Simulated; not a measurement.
**Two runs on Ni₃Ge**

System: Ni₃Ge (interface cell, 16 atoms in the cell).
Method of run A: DFT PBE, scalar-relativistic, plane waves, PAW, no spin polarisation.

The structure derives from a Materials Project entry. Text and figures count atoms from 1; the logs count them from 0 in places.

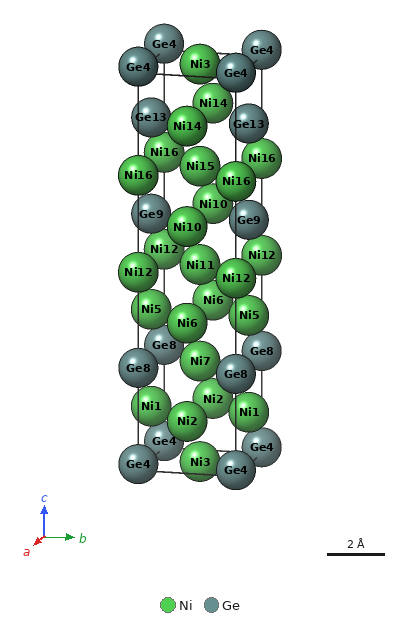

Figure 1. The structure as given in the input (spheres-only view of the cell of the calculation, seen slightly off an axis; atoms are numbered from 1 in the order of the input). An atom can appear more than once, as a periodic image.

Input file, run A:
```yaml
crystal:
  lattice:
    - [3.5779172057, 0.0, 0.0]
    - [0.0, 3.5779172057, 0.0]
    - [0.0, 0.0, 14.498039767]
  atoms:
    - { symbol: Ni, position: [0.5, 0.0, 0.1326935405] }
    - { symbol: Ni, position: [0.0, 0.5, 0.1308015323] }
    - { symbol: Ni, position: [0.5, 0.5, 0.0010464554] }
    - { symbol: Ge, position: [0.0, 0.0, 0.0158175929] }
    - { symbol: Ni, position: [0.5, 0.0, 0.3763630676] }
    - { symbol: Ni, position: [0.0, 0.5, 0.378193191] }
    - { symbol: Ni, position: [0.5, 0.5, 0.2538356692] }
    - { symbol: Ge, position: [0.0, 0.0, 0.258074643] }
    - { symbol: Ge, position: [0.5, 0.0, 0.616925357] }
    - { symbol: Ni, position: [0.0, 0.5, 0.6211643308] }
    - { symbol: Ni, position: [0.5, 0.5, 0.496806809] }
    - { symbol: Ni, position: [0.0, 0.0, 0.4986369324] }
    - { symbol: Ge, position: [0.5, 0.0, 0.8591824071] }
    - { symbol: Ni, position: [0.0, 0.5, 0.8739535446] }
    - { symbol: Ni, position: [0.5, 0.5, 0.7441984677] }
    - { symbol: Ni, position: [0.0, 0.0, 0.7423064595] }
basis:
  ecutwfc: 420
kpoints:
  mp_grid: { grid: [16, 16, 6] }
hamiltonian:
  xc: pbe
scf:
  occupations: { method: gaussian, width: 0.1 }
output:
  forces: true
  stress: true
  eigenvalues: true
  write_density: true
  write_potential: true
  elf: true
  volumetric_format: npy
```

Launched with:
```bash
dft run input.yaml --threads 4 --pin off --max-ram 11264MiB --backend cpu --events-out ev --progress --plain --runs-dir out
```

Hardware: 4 threads of Intel Xeon (Sapphire Rapids), 32 GiB of memory available, shared host.

Output, shortened to warnings, some set-up lines, iterations and results (run A):
```
Basis set: ecut = 420 eV, 3613 PW (Γ), exchange–correlation on 48×48×200 points (8 copies of the dense FFT grid, shifted against one another)
Symmetry: 8 space group operations
k-points: 324 of 1536
Initial density: superposition of atomic densities (neutral atoms: chi_scale 0, normalization atom), corrected by the library's trained network
[...]
SCF iter   1: F=—  HF=-87260.072171 eV  |F-HF|=—  |Δ(HF+E_count)|=         —  Δρ=8.44e-3  dr2=2.08e-1  ethr=1.77e-3  ⟨swp⟩=4.9  Hψ=157351  notcnv=0  defer=3609
SCF iter   2: F=—  HF=-87260.065897 eV  |F-HF|=—  |Δ(HF+E_count)|=   6.27e-3  Δρ=3.51e-3  dr2=7.50e-2  ethr=7.64e-5  ⟨swp⟩=1.6  Hψ=63035  notcnv=0  defer=3639
SCF iter   3: F=—  HF=-87260.063048 eV  |F-HF|=—  |Δ(HF+E_count)|=   2.85e-3  Δρ=1.17e-3  dr2=1.66e-2  ethr=2.76e-5  ⟨swp⟩=1.0  Hψ=47076  notcnv=0  defer=3639
SCF iter   4: F=—  HF=-87260.062409 eV  |F-HF|=—  |Δ(HF+E_count)|=   6.39e-4  Δρ=4.26e-4  dr2=2.19e-3  ethr=6.09e-6  ⟨swp⟩=1.1  Hψ=47622  notcnv=0  defer=3639
SCF iter   5: F=—  HF=-87260.062294 eV  |F-HF|=—  |Δ(HF+E_count)|=   1.15e-4  Δρ=1.81e-4  dr2=1.99e-4  ethr=8.05e-7  ⟨swp⟩=1.7  Hψ=48250  notcnv=0  defer=3639
SCF iter   6: F=—  HF=-87260.062280 eV  |F-HF|=—  |Δ(HF+E_count)|=   1.39e-5  Δρ=8.63e-5  dr2=4.59e-5  ethr=7.31e-8  ⟨swp⟩=2.0  Hψ=67218  notcnv=0  defer=3639
SCF iter   7: F=—  HF=-87260.062014 eV  |F-HF|=—  |Δ(HF+E_count)|=   2.65e-4  Δρ=3.25e-5  dr2=1.22e-5  ethr=1.69e-8  ⟨swp⟩=2.0  Hψ=54624  notcnv=0  defer=3639
SCF iter   8: F=—  HF=-87260.062014 eV  |F-HF|=—  |Δ(HF+E_count)|=   9.41e-7  Δρ=2.31e-5  dr2=7.99e-7  ethr=4.47e-9  ⟨swp⟩=2.0  Hψ=55475  notcnv=0  defer=3639
SCF iter   9: F=—  HF=-87260.062013 eV  |F-HF|=—  |Δ(HF+E_count)|=   1.91e-7  Δρ=5.23e-6  dr2=1.19e-7  ethr=2.94e-10  ⟨swp⟩=2.0  Hψ=79962  notcnv=0  defer=3639
SCF iter  10: F=-87260.062013 eV  HF=-87260.062013 eV  |F-HF|=2.18e-8  |Δ(HF+E_count)|=   1.98e-8  Δρ=2.47e-6  dr2=2.18e-8  ethr=3.68e-11  ⟨swp⟩=12.2  Hψ=369947  notcnv=0
SCF 1 converged in 10 iterations: F = -87260.062013 eV  dr2 = 2.18e-8
SCF converged after 10 iterations
Free energy (F): -87260.062013 eV
Harris-Foulkes:  -87260.062013 eV  (|F-HF|=2.18e-8)
Internal energy: -87260.010067 eV  (E = F + TS)
E sigma→0 (E₀):  -87260.036040 eV
Entropy (-TS):   -0.051946 eV (-3.247 meV/atom)
Fermi energy:    17.619813 eV
--- Per-component energies (eV) ---
  E_band       = -3612.968599
  E_kinetic    = 3858.165321
  E_local      = -51248.741083  (includes V_loc(G=0)·N_el)
  E_nonlocal   = 9337.838737
  E_hartree    = 21819.687236
  E_xc         = -1324.232715
  E_vxc        = -1577.187368  (∫ρ·V_xc dr)
  E_paw        = -27673.285232  (= ΣΔE_a)
  E_vpaw       = -7622.425883  (= ΣTr[D̂ρ^β])
  E_aug_tail   = 0.006734  (compensation charges beyond the density's cutoff)
  E_ewald      = -42029.449064
  E_smearing   = -0.051946  (= −TS)
  E_closure    = -0.000000  (closes the sum)
  Σ components = -87260.062013   (vs F -87260.062013, Δ=0.00e0)
--- Forces (eV/Å), atoms counted from 1 ---
  atom   1  Ni     0.00000000     0.00000000    -0.00390679
  atom   2  Ni     0.00000000     0.00000000    -0.00213611
  atom   3  Ni     0.00000000     0.00000000    -0.00802092
  atom   4  Ge     0.00000000     0.00000000     0.00794488
  atom   5  Ni     0.00000000     0.00000000     0.00264705
  atom   6  Ni     0.00000000     0.00000000    -0.00028087
  atom   7  Ni     0.00000000     0.00000000    -0.00148408
  atom   8  Ge     0.00000000     0.00000000     0.00209182
  atom   9  Ge     0.00000000     0.00000000    -0.00209182
  atom  10  Ni     0.00000000     0.00000000     0.00148408
  atom  11  Ni     0.00000000     0.00000000     0.00028087
  atom  12  Ni     0.00000000     0.00000000    -0.00264705
  atom  13  Ge     0.00000000     0.00000000    -0.00794488
  atom  14  Ni     0.00000000     0.00000000     0.00802092
  atom  15  Ni     0.00000000     0.00000000     0.00213611
  atom  16  Ni     0.00000000     0.00000000     0.00390679
  max |Σ_I F_I| component: 8.67e-19 eV/Å
--- Stress (GPa, compression-positive) ---
       -0.314172       0.000000       0.000000
        0.000000      -0.372906       0.000000
        0.000000       0.000000       0.011234
  P = ⅓ Tr σ = -0.2253 GPa (-2.253 kbar)
```

For run B the input was changed thus:
```diff
+  hubbard: { sites: [{ species: Ni, l: d, u_eff: 4.0 }], double_counting: fll }
+  convergence: { dr2_threshold: 1.0e-06 }
-  write_density: true
-  write_potential: true
-  elf: true
-  volumetric_format: npy
```

How does run B compare with run A?

The total energies belong to different models, so their difference says nothing on which is more stable or more accurate. The largest force goes from 0.008 to 0.171 eV/Å. The SCF takes 21 iterations against 10. On the same kind of shared host run B took about 1.6 times as long. The two runs start from different initial densities, which also moves the count.

Output, shortened to warnings, some set-up lines, iterations and results (run B):
```
Warning: scf.convergence.dr2_threshold = 1e-6 eV is looser than this run's default, which is 1e-7 eV or tighter. The error in the forces grows as the threshold's square root, so leave the key out unless less accurate forces are enough
Warning: output.stress: scf.convergence.dr2_threshold = 1e-6 eV is looser than the 1.6e-9 eV advised for a printed stress (1e-10 eV for each atom of the cell: 16). What an SCF threshold leaves in a stress goes as its square root, and in the free energy as the threshold itself, and one threshold admits the most on a small cell: of the crystals measured, under no hybrid functional and no lock of …
Basis set: ecut = 420 eV, 3613 PW (Γ), exchange–correlation on 48×48×200 points (8 copies of the dense FFT grid, shifted against one another)
Symmetry: 8 space group operations
k-points: 324 of 1536
Initial density: superposition of atomic densities (chi_scale 0.1, normalization cell, long waves of neutral atoms under a Hubbard term (reshape's long-wave potential 0.40 eV rms, cloud 2.44 Å wide))
[...]
SCF iter   1: F=—  HF=-87246.885453 eV  |F-HF|=—  |Δ(HF+E_count)|=         —  Δρ=2.09e-1  dr2=9.61e1  ethr=3.10e-3  ⟨swp⟩=4.2  Hψ=154912  notcnv=0  defer=2829
SCF iter   2: F=—  HF=-87242.824883 eV  |F-HF|=—  |Δ(HF+E_count)|=    4.06e0  Δρ=1.14e-1  dr2=1.33e1  ethr=3.10e-3  ⟨swp⟩=3.9  Hψ=112379  notcnv=0  defer=6468
SCF iter   3: F=—  HF=-87239.435139 eV  |F-HF|=—  |Δ(HF+E_count)|=    3.39e0  Δρ=6.13e-2  dr2=2.17e1  ethr=3.10e-3  ⟨swp⟩=3.0  Hψ=106430  notcnv=0  defer=6377
SCF iter   4: F=—  HF=-87238.831648 eV  |F-HF|=—  |Δ(HF+E_count)|=   6.03e-1  Δρ=8.45e-2  dr2=1.32e1  ethr=3.10e-3  ⟨swp⟩=2.1  Hψ=63734  notcnv=0  defer=6469
SCF iter   5: F=—  HF=-87237.613014 eV  |F-HF|=—  |Δ(HF+E_count)|=    1.22e0  Δρ=1.27e-2  dr2=1.91e0  ethr=3.10e-3  ⟨swp⟩=2.2  Hψ=67419  notcnv=0  defer=6456
[... 12 lines ...]
SCF iter  18: F=—  HF=-87237.555694 eV  |F-HF|=—  |Δ(HF+E_count)|=   6.99e-7  Δρ=4.66e-5  dr2=9.17e-6  ethr=1.05e-8  ⟨swp⟩=1.0  Hψ=47095  notcnv=0  defer=6330
SCF iter  19: F=—  HF=-87237.555694 eV  |F-HF|=—  |Δ(HF+E_count)|=   2.21e-7  Δρ=2.43e-5  dr2=2.66e-6  ethr=3.37e-9  ⟨swp⟩=1.0  Hψ=46805  notcnv=0  defer=6330
SCF iter  20: F=—  HF=-87237.555693 eV  |F-HF|=—  |Δ(HF+E_count)|=   1.29e-7  Δρ=2.42e-5  dr2=1.12e-6  ethr=9.77e-10  ⟨swp⟩=1.5  Hψ=49375  notcnv=0  defer=6330
SCF iter  21: F=-87237.555693 eV  HF=-87237.555693 eV  |F-HF|=1.85e-7  |Δ(HF+E_count)|=   1.61e-8  Δρ=1.10e-5  dr2=2.18e-7  ethr=3.68e-10  ⟨swp⟩=9.8  Hψ=239644  notcnv=0
SCF 1 converged in 21 iterations: F = -87237.555693 eV  dr2 = 2.18e-7
SCF converged after 21 iterations
Free energy (F): -87237.555693 eV
Harris-Foulkes:  -87237.555693 eV  (|F-HF|=1.85e-7)
Internal energy: -87237.524112 eV  (E = F + TS)
E sigma→0 (E₀):  -87237.539903 eV
Entropy (-TS):   -0.031581 eV (-1.974 meV/atom)
Fermi energy:    16.984489 eV
--- Per-component energies (eV) ---
  E_band       = -3646.489968
  E_kinetic    = 3886.626507
  E_local      = -51479.865833  (includes V_loc(G=0)·N_el)
  E_nonlocal   = 9412.085108
  E_hartree    = 22006.680890
  E_xc         = -1319.996825
  E_vxc        = -1571.491488  (∫ρ·V_xc dr)
  E_hubbard    = 21.269815  (on-site DFT+U / exact-exchange correction)
  E_vhub       = -173.673698  (the Hubbard potential's part of the band-sum identity)
  E_paw        = -27734.881454  (= ΣΔE_a)
  E_vpaw       = -7733.553362  (= ΣTr[D̂ρ^β])
  E_aug_tail   = 0.006744  (compensation charges beyond the density's cutoff)
  E_ewald      = -42029.449064
  E_smearing   = -0.031581  (= −TS)
  E_closure    = -0.000000  (closes the sum)
  Σ components = -87237.555693   (vs F -87237.555693, Δ=0.00e0)
--- Forces (eV/Å), atoms counted from 1 ---
  atom   1  Ni     0.00000000     0.00000000    -0.00538290
  atom   2  Ni     0.00000000     0.00000000    -0.03733877
  atom   3  Ni     0.00000000     0.00000000    -0.06688989
  atom   4  Ge     0.00000000     0.00000000     0.17141374
  atom   5  Ni     0.00000000     0.00000000    -0.02343425
  atom   6  Ni     0.00000000     0.00000000    -0.11396973
  atom   7  Ni     0.00000000     0.00000000     0.03102873
  atom   8  Ge     0.00000000     0.00000000     0.08789425
  atom   9  Ge     0.00000000     0.00000000    -0.08789425
  atom  10  Ni     0.00000000     0.00000000    -0.03102873
  atom  11  Ni     0.00000000     0.00000000     0.11396973
  atom  12  Ni     0.00000000     0.00000000     0.02343425
  atom  13  Ge     0.00000000     0.00000000    -0.17141374
  atom  14  Ni     0.00000000     0.00000000     0.06688989
  atom  15  Ni     0.00000000     0.00000000     0.03733877
  atom  16  Ni     0.00000000     0.00000000     0.00538290
  max |Σ_I F_I| component: 3.47e-18 eV/Å
--- Stress (GPa, compression-positive) ---
       -0.741933       0.000000       0.000000
        0.000000      -1.380630       0.000000
        0.000000       0.000000      -1.122570
  P = ⅓ Tr σ = -1.0817 GPa (-10.817 kbar)
Occupation matrices written to [file]
```

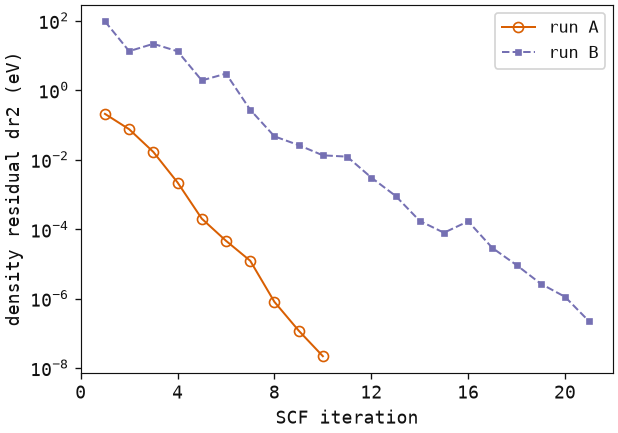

Figure 2. Convergence of the two runs: density residual dr2 against the SCF iteration. Run A takes 10 iterations in all, and run B takes 21.

The two runs side by side:

| quantity | run A | run B |
| --- | --- | --- |
| outcome | converged | converged |
| free energy per atom (eV) | −5453.7539 | −5452.3472 |
| energy per atom, smearing taken to zero (eV) | −5453.7523 | −5452.3462 |
| gap on the mesh (eV) | 0.00 | 0.00 |
| largest force (eV/Å) | 0.008 | 0.171 |
| SCF iterations | 10 | 21 |
| irreducible k-points | 324 | 324 |
| plane waves at Γ | 3613 | 3613 |
| wall time (shared host) | 3.6 min | 5.8 min |

For both runs: The run has no spin polarisation, so a magnetic state may lie lower. For run B: Warnings: the SCF threshold is loose for the printed forces; the SCF threshold is looser than advised for the printed stress.
